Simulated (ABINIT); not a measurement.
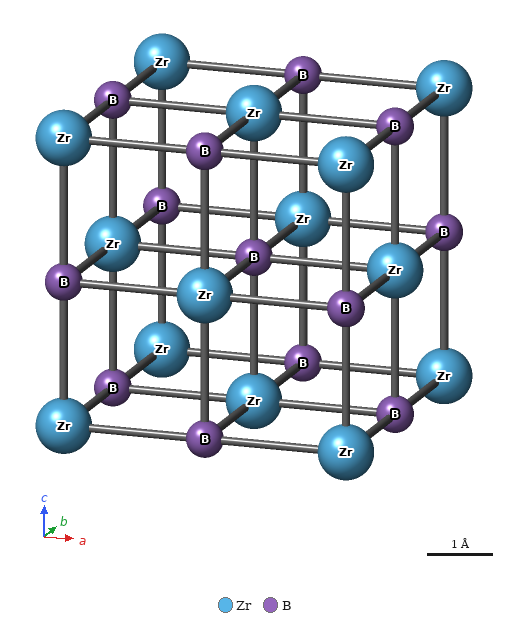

Fig. 1: The structure as given in the input (ball-and-stick view of the cell 4 times as large as that of the calculation, set on its symmetry axes, seen slightly off an axis). Near neighbours in the crystal (not all of them lie inside the picture): Zr has 6 B at 2.33 Å; B has 6 Zr at 2.33 Å.

**Phonon calculation, with input and output: ZrB (part 1 of 2)**

The run: phonon calculation of ZrB (Fm-3m, 2 atoms in the cell). Method and program: Kohn-Sham DFT of a periodic cell, PBEsol, PseudoDojo NC SR PBEsol v0.4.1 standard, no spin polarisation (ABINIT 10.8.3).

The structure derives from an entry of the Crystallography Open Database.

### Input file
```
# Datasets
ndtset 2

# Pseudopotentials
pp_dirpath "./"
pseudos "Zr.upf, B.upf"

# Structure
acell 3.2880465325 3.2880465325 3.2880465325 Angstrom
rprim
     0.0000000000     0.7071067812     0.7071067812
     0.7071067812     0.0000000000     0.7071067812
     0.7071067812     0.7071067812     0.0000000000
ntypat 2
znucl 40 5
natom 2
typat 1 2
xred
            0.0            0.0            0.0
            1/2            1/2            1/2

# Plane-wave basis
ecut 34.0

# k points
ngkpt 6 6 6
nshiftk 4
shiftk
     0.5000000000     0.5000000000     0.5000000000
     0.5000000000     0.0000000000     0.0000000000
     0.0000000000     0.5000000000     0.0000000000
     0.0000000000     0.0000000000     0.5000000000

# Exchange and correlation
ixc -116133

# Bands and occupations
nband 16
occopt 3
tsmear 0.00183747

# SCF cycle
nstep 80

# Output
prteig 0
prtebands 0
prtwf 0
prtden 0
prtpot 0

# Dataset 1: ground state
kptopt1 1
tolvrs1 1.0e-15
prtwf1 1
tolwfr1 1.0e-14
nbdbuf1 4
nline1 6

# Dataset 2: response at q = 0 to atomic displacements
rfphon2 1
rfatpol2 1 2
rfdir2 1 1 1
getwfk2 1
kptopt2 2
nqpt2 1
qpt2 0.0 0.0 0.0
tolvrs2 1.0e-8
```

### File mrgddb.in
```
merged_DDB
ZrB
2
runo_DS1_DDB
runo_DS2_DDB
```

### File anaddb.abi
```
ddb_filepath "merged_DDB"
output_file "anaddb.abo"
outdata_prefix "ana"
asr 1
chneut 0
dipdip 0
dieflag 0
enunit 0
eivec 1
nph1l 1
qph1l 0.0 0.0 0.0 1.0
```

Run on 1 thread of Arm Neoverse V2, 24 GiB of memory available, shared host.

Run as:
```bash
abinit run.abi > log 2>&1
mrgddb < mrgddb.in > mrgddb.log 2>&1
anaddb anaddb.abi > anaddb.log 2>&1
```

### The program's output
```
.Version 10.8.3 of ABINIT
 DATASET    1 : space group Fm -3 m (#225); Bravais cF (face-center cubic)
================================================================================
 Values of the parameters that define the memory need for DATASET  1.
     intxc =       0    ionmov =       0      iscf =       7    lmnmax =       6
     lnmax =       6     mgfft =      36  mpssoang =       3    mqgrid =    3001
     natom =       2  nloc_mem =       1    nspden =       1   nspinor =       1
    nsppol =       1      nsym =      48    n1xccc =    2501    ntypat =       2
    occopt =       3   xclevel =       2
       mpw =        1616          nfft =       46656          nkpt =          28
================================================================================
================================================================================

 DATASET    2 : space group Fm -3 m (#225); Bravais cF (face-center cubic)
================================================================================
 Values of the parameters that define the memory need for DATASET  2 (RF).
     intxc =       0      iscf =       7    lmnmax =       6     lnmax =       6
     mgfft =      36  mpssoang =       3    mqgrid =    3001     natom =       2
  nloc_mem =       1    nspden =       1   nspinor =       1    nsppol =       1
      nsym =      48    n1xccc =    2501    ntypat =       2    occopt =       3
   xclevel =       2
      nfft =       46656          nkpt =         432
================================================================================
================================================================================

--------------------------------------------------------------------------------
------------- Echo of variables that govern the present computation ------------
--------------------------------------------------------------------------------
 -outvars: echo values of preprocessed input variables --------
            acell      6.2135074357E+00  6.2135074357E+00  6.2135074357E+00 Bohr
              amu      9.12240000E+01  1.08110000E+01
             ecut      3.40000000E+01 Hartree
           getwfk1          0
           getwfk2          1
              ixc     -116133
           jdtset        1    2
                       outvar_i_n : Printing only first  50 k-points.
           kptopt1          1
           kptopt2          2
         kptrlatt        6   -6    6     -6    6    6     -6   -6    6
          kptrlen      5.27233589E+01
            natom           2
            nband1         16
            nband2         16
           nbdbuf1          4
           nbdbuf2          2
           ndtset           2
            ngfft          36      36      36
             nkpt1         28
             nkpt2        432
            nline1          6
            nline2          4
             nqpt1          0
             nqpt2          1
            nstep          80
             nsym          48
           ntypat           2
                       prtocc : prtvol=0, do not print more k-points.
           occopt           3
        optdriver1          0
        optdriver2          1
           prtden           0
        prtebands           0
           prteig           0
            prtwf1          1
            prtwf2          0
           rfphon1          0
           rfphon2          1
            rprim      0.0000000000E+00  7.0710678120E-01  7.0710678120E-01
                       7.0710678120E-01  0.0000000000E+00  7.0710678120E-01
                       7.0710678120E-01  7.0710678120E-01  0.0000000000E+00
           shiftk      5.00000000E-01  5.00000000E-01  5.00000000E-01
          spgroup         225
           tolvrs1     1.00000000E-15
           tolvrs2     1.00000000E-08
           tolwfr1     1.00000000E-14
           tolwfr2     0.00000000E+00
           tsmear      1.83747000E-03 Hartree
            typat      1  2
                       outvars : Printing only first  50 k-points.
           xangst      0.0000000000E+00  0.0000000000E+00  0.0000000000E+00
                       2.3250000000E+00  2.3250000000E+00  2.3250000000E+00
            xcart      0.0000000000E+00  0.0000000000E+00  0.0000000000E+00
                       4.3936132428E+00  4.3936132428E+00  4.3936132428E+00
             xred      0.0000000000E+00  0.0000000000E+00  0.0000000000E+00
                       5.0000000000E-01  5.0000000000E-01  5.0000000000E-01
            znucl       40.00000    5.00000

================================================================================

 chkinp: Checking input parameters for consistency, jdtset=   1.

 chkinp: Checking input parameters for consistency, jdtset=   2.

================================================================================
== DATASET  1 ==================================================================

--- !DatasetInfo
iteration_state: {dtset: 1, }
dimensions: {natom: 2, nkpt: 28, mband: 16, nsppol: 1, nspinor: 1, nspden: 1, mpw: 1616, }
cutoff_energies: {ecut:  34.0, pawecutdg:  -1.0, }
electrons: {nelect:   1.50000000E+01, charge:   0.00000000E+00, occopt:   3.00000000E+00, tsmear:   1.83747000E-03, }
meta: {optdriver: 0, ionmov: 0, optcell: 0, iscf: 7, paral_kgb: 0, }
...

 Real(R)+Recip(G) space primitive vectors, cartesian coordinates (Bohr,Bohr^-1):
 R(1)=  0.0000000  4.3936132  4.3936132  G(1)= -0.1138016  0.1138016  0.1138016
 R(2)=  4.3936132  0.0000000  4.3936132  G(2)=  0.1138016 -0.1138016  0.1138016
 R(3)=  4.3936132  4.3936132  0.0000000  G(3)=  0.1138016  0.1138016 -0.1138016
 Unit cell volume ucvol=  1.6962719E+02 bohr^3
 Angles (23,13,12)=  6.00000000E+01  6.00000000E+01  6.00000000E+01 degrees

 getcut: wavevector=  0.0000  0.0000  0.0000  ngfft=  36  36  36
         ecut(hartree)=     34.000   => boxcut(ratio)=   2.20730

 getcut : COMMENT -
  Note that boxcut > 2.2 ; recall that boxcut=Gcut(box)/Gcut(sphere) = 2
  is sufficient for exact treatment of convolution.
  Such a large boxcut is a waste : you could raise ecut
  e.g. ecut=   41.413422 Hartrees makes boxcut=2

--- Pseudopotential description ------------------------------------------------
- pspini: atom type   1  psp file is ./Zr.upf
  40.00000  12.00000  180301                  znucl, zion, pspdat
12 -116133 2 -1 1604                          pspcod,pspxc,lmax,lloc,mmax
     nproj     2     2     2

- pspini: atom type   2  psp file is ./B.upf
   5.00000   3.00000  180301                  znucl, zion, pspdat
12 -116133 1 -1 1534                          pspcod,pspxc,lmax,lloc,mmax
     nproj     2     2     0

   3.31335762E+02                                ecore*ucvol(ha*bohr**3)
--------------------------------------------------------------------------------

================================================================================

--- !BeginCycle
iteration_state: {dtset: 1, }
solver: {iscf: 7, nstep: 80, nline: 6, wfoptalg: 0, }
tolerances: {tolwfr: 1.00E-14, tolvrs: 1.00E-15, }
...

     iter   Etot(hartree)      deltaE(h)  residm     vres2
 ETOT  1  -53.487562460450    -5.349E+01 3.134E-02 2.671E+02
 ETOT  2  -53.531991493428    -4.443E-02 1.504E-05 1.226E+02
 ETOT  3  -53.551713674787    -1.972E-02 5.627E-04 1.389E-01
 ETOT  4  -53.551740615133    -2.694E-05 1.147E-06 1.976E-03
 ETOT  5  -53.551740953789    -3.387E-07 1.617E-08 6.133E-05
 ETOT  6  -53.551740964576    -1.079E-08 3.343E-10 1.465E-06
 ETOT  7  -53.551740964824    -2.478E-10 6.486E-12 7.902E-10
 ETOT  8  -53.551740964824    -2.984E-13 9.992E-15 2.881E-11
 ETOT  9  -53.551740964824    -1.847E-13 9.958E-15 6.937E-13
 ETOT 10  -53.551740964823     1.585E-12 9.840E-15 1.798E-14
 ETOT 11  -53.551740964824    -1.222E-12 9.810E-15 5.365E-16

 At SCF step   11  max residual=  9.81E-15 < tolwfr=  1.00E-14 AND vres2   =  5.36E-16 < tolvrs=  1.00E-15 =>converged.

 Cartesian components of stress tensor (hartree/bohr^3)
  sigma(1 1)= -1.00335687E-03  sigma(3 2)=  0.00000000E+00
  sigma(2 2)= -1.00335687E-03  sigma(3 1)=  0.00000000E+00
  sigma(3 3)= -1.00335687E-03  sigma(2 1)=  0.00000000E+00

--- !ResultsGS
iteration_state: {dtset: 1, }
comment   : Summary of ground state results
lattice_vectors:
- [  0.0000000,   4.3936132,   4.3936132, ]
- [  4.3936132,   0.0000000,   4.3936132, ]
- [  4.3936132,   4.3936132,   0.0000000, ]
lattice_lengths: [   6.21351,    6.21351,    6.21351, ]
lattice_angles: [ 60.000,  60.000,  60.000, ] # degrees, (23, 13, 12)
lattice_volume:   1.6962719E+02
convergence: {deltae: -1.222E-12, res2:  5.365E-16, residm:  9.810E-15, diffor: null, }
etotal    :  -5.35517410E+01
entropy   :   0.00000000E+00
fermie    :   4.08055673E-01
cartesian_stress_tensor: # hartree/bohr^3
- [ -1.00335687E-03,   0.00000000E+00,   0.00000000E+00, ]
- [  0.00000000E+00,  -1.00335687E-03,   0.00000000E+00, ]
- [  0.00000000E+00,   0.00000000E+00,  -1.00335687E-03, ]
pressure_GPa:   2.9520E+01
xred      :
- [  0.0000E+00,   0.0000E+00,   0.0000E+00, Zr]
- [  5.0000E-01,   5.0000E-01,   5.0000E-01,  B]
cartesian_forces: # hartree/bohr
- [ -0.00000000E+00,  -0.00000000E+00,  -0.00000000E+00, ]
- [ -0.00000000E+00,  -0.00000000E+00,  -0.00000000E+00, ]
force_length_stats: {min:   0.00000000E+00, max:   0.00000000E+00, mean:   0.00000000E+00, }
...

 Integrated electronic density in atomic spheres:
 ------------------------------------------------
 Atom  Sphere_radius  Integrated_density
    1        2.00000          8.49018001
    2        2.00000          2.54736487
================================================================================

 ----iterations are completed or convergence reached----

 Mean square residual over all n,k,spin=   46.741E-16; max=  98.103E-16
 reduced coordinates (array xred) for    2 atoms
       0.000000000000      0.000000000000      0.000000000000
       0.500000000000      0.500000000000      0.500000000000
 rms dE/dt=  0.0000E+00; max dE/dt=  0.0000E+00; dE/dt below (all hartree)
    1       0.000000000000      0.000000000000      0.000000000000
    2       0.000000000000      0.000000000000      0.000000000000

 cartesian coordinates (angstrom) at end:
    1      0.00000000000000     0.00000000000000     0.00000000000000
    2      2.32500000003190     2.32500000003190     2.32500000003190

 cartesian forces (hartree/bohr) at end:
    1     -0.00000000000000    -0.00000000000000    -0.00000000000000
    2     -0.00000000000000    -0.00000000000000    -0.00000000000000
 frms,max,avg= 0.0000000E+00 0.0000000E+00   0.000E+00  0.000E+00  0.000E+00 h/b

 cartesian forces (eV/Angstrom) at end:
    1     -0.00000000000000    -0.00000000000000    -0.00000000000000
    2     -0.00000000000000    -0.00000000000000    -0.00000000000000
 frms,max,avg= 0.0000000E+00 0.0000000E+00   0.000E+00  0.000E+00  0.000E+00 e/A
 length scales=  6.213507435666  6.213507435666  6.213507435666 bohr
              =  3.288046532500  3.288046532500  3.288046532500 angstroms
 Fermi (or HOMO) energy (hartree) =   0.40806   Average Vxc (hartree)=  -0.46243
 Eigenvalues (hartree) for nkpt=  28  k points:
 kpt#   1, nband= 16, wtk=  0.02778, kpt= -0.0833 -0.1667  0.0000 (reduced coord)
  -1.30956   -0.50129   -0.49560   -0.49502    0.12334    0.41507    0.43358    0.45162
   0.47978    0.53409    0.58367    0.62093    0.68849    0.87314    0.91618    1.15367
      occupation numbers for kpt#   1
   2.00000    2.00000    2.00000    2.00000    2.00000    0.04305    0.00000    0.00000
   0.00000    0.00000    0.00000    0.00000    0.00000    0.00000    0.00000    0.00000
 prteigrs : prtvol=0 or 1, do not print more k-points.
```
